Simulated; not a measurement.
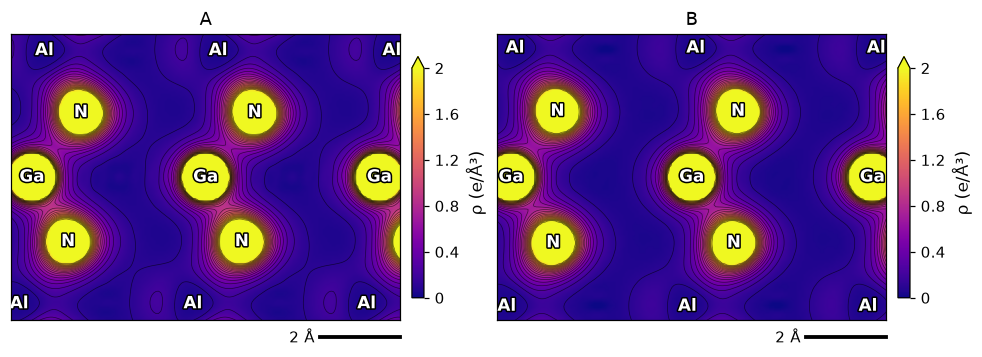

AlGa$_{3}$N$_{4}$. The valence pseudo-density of two cells that differ in size and shape, on the (011̄) plane of each (indices in the axes of the calculation cell), at one length scale and on one colour scale; one has 10.2 and the other 11.5 Å³ an atom.

Space group R3m; a point of a scan over the structure, not its minimum; a cell that goes back to a database of computed crystals (as listed there, or changed since), not necessarily the ambient phase; PAW files of the earlier set (soft_1).

Theory: DFT LDA, scalar-relativistic, plane waves, PAW.

The larger cell:

```yaml
crystal:
  lattice:
    - [4.51529, 0.05157, 0.05157]
    - [0.05157, 4.51529, 0.05157]
    - [0.05157, 0.05157, 4.51529]
  atoms:
    - { symbol: Al, position: [0.00000, 0.00000, 0.00000] }
    - { symbol: Ga, position: [0.50000, 0.50000, 0.00000] }
    - { symbol: Ga, position: [0.50000, 0.00000, 0.50000] }
    - { symbol: Ga, position: [0.00000, 0.50000, 0.50000] }
    - { symbol: N, position: [0.75481, 0.75481, 0.24519] }
    - { symbol: N, position: [0.75481, 0.24519, 0.75481] }
    - { symbol: N, position: [0.24519, 0.75481, 0.75481] }
    - { symbol: N, position: [0.24519, 0.24519, 0.24519] }
```

The smaller cell: a = 4.344 Å, b = 4.344 Å, c = 4.344 Å, α = 85.84°, β = 85.84°, γ = 85.84°.

Question: Which panel shows the smaller cell, and what does the compression change?

Answer: Panel A is the smaller cell, by 12 % in volume. From the larger cell to the smaller, the shortest Al–N contact goes from 1.90 to 1.80 Å, and the density at its midpoint from 0.68 to 0.82 e/Å³; Ga–N goes from 1.95 to 1.85 Å, and the density at its midpoint from 0.73 to 0.89 e/Å³; the pressure goes from −10 to 19 GPa; the Kohn–Sham gap goes from 2.1 eV to 2.4 eV.

Timing: of two timed runs behind this (LDA single point; inputs of 8 atoms), the shorter took 8.8 s of wall time and the longer 9.3 s, on 2 threads of Arm Neoverse V2. Launch command: `dft run input.yaml --threads 2 --pin off --max-ram 4096MiB --backend cpu --events-out ev --progress --plain --runs-dir out`. The hosts were shared with other jobs. The program was a development build.
